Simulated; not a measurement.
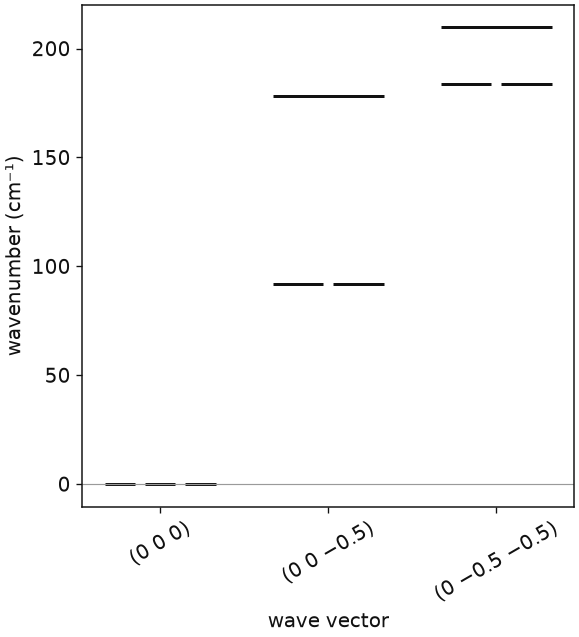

The picture above shows the phonon frequencies at several wave vectors (in fractions of the reciprocal vectors of the given cell). Imaginary frequencies are drawn as negative.

Method: harmonic phonon frequencies at the irreducible points of a q mesh with atoms at rest in the given cell, q in fractions of the reciprocal cell vectors, no long-range term at q = 0, imaginary frequencies are negative, the first points where there are many; plane waves with PAW datasets. Level: PBEsol, no spin polarisation.

**For which of these solids was it computed?**
A. Mo, Im-3m (No. 229), 15.0 Å³/atom
B. BiTe, Fm-3m (No. 225), 32.8 Å³/atom
C. Ti, Fm-3m (No. 225), 17.1 Å³/atom

C, Ti: modes from 0.0 to 209.7 cm⁻¹. The others give: Mo, modes from 0.0 to 280.2 cm⁻¹; BiTe, modes from 0.0 to 109.4 cm⁻¹.

For BiTe, limits of the calculation: levels loosely converged; metal sensitive to the k mesh; vibrations at or below zero.

For Mo, limits of the calculation: metal sensitive to the k mesh.

For Ti, limits of the calculation: metal sensitive to the k mesh.

Timing: 3 timed runs behind this (PBEsol phonon) took 31 s to 17 min of wall time each, on 1 to 2 threads of various AMD EPYC and Intel Xeon processors. The hosts were shared, so the times are rough. The program was a development build.
